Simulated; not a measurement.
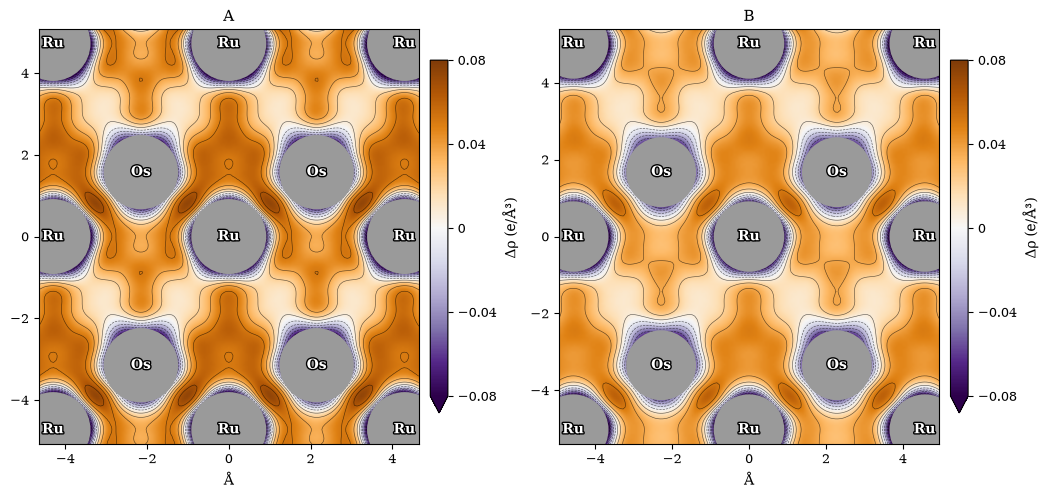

OsRu: deformation density on the (110) plane of the conventional cell at two volumes, with the same fractional coordinates and one colour scale. Grey discs cover the cores.

Space group P-6m2. The cell comes from a database of computed structures, not from a measurement.

These are results of an electronic-structure code, DFT LDA, scalar-relativistic, plane waves, PAW, not measurements.

How do the two volumes compare, and how does the bonding charge respond?

B is the larger cell: B has 120 % of the volume of A.
- From A to B, Os–Ru goes from 2.66 to 2.83 Å, and Δρ at its midpoint from +0.07 to +0.06 e/Å³.
- The pressure is −13 GPa in A and −52 GPa in B.
- The rearranged charge is 0.30 e an atom in A and 0.30 e in B.

Cost: two timed runs behind this (inputs of 2 atoms) took 33 s of wall time each, on one thread of Arm Neoverse N1. The hosts were shared with other jobs. The program was a development build.
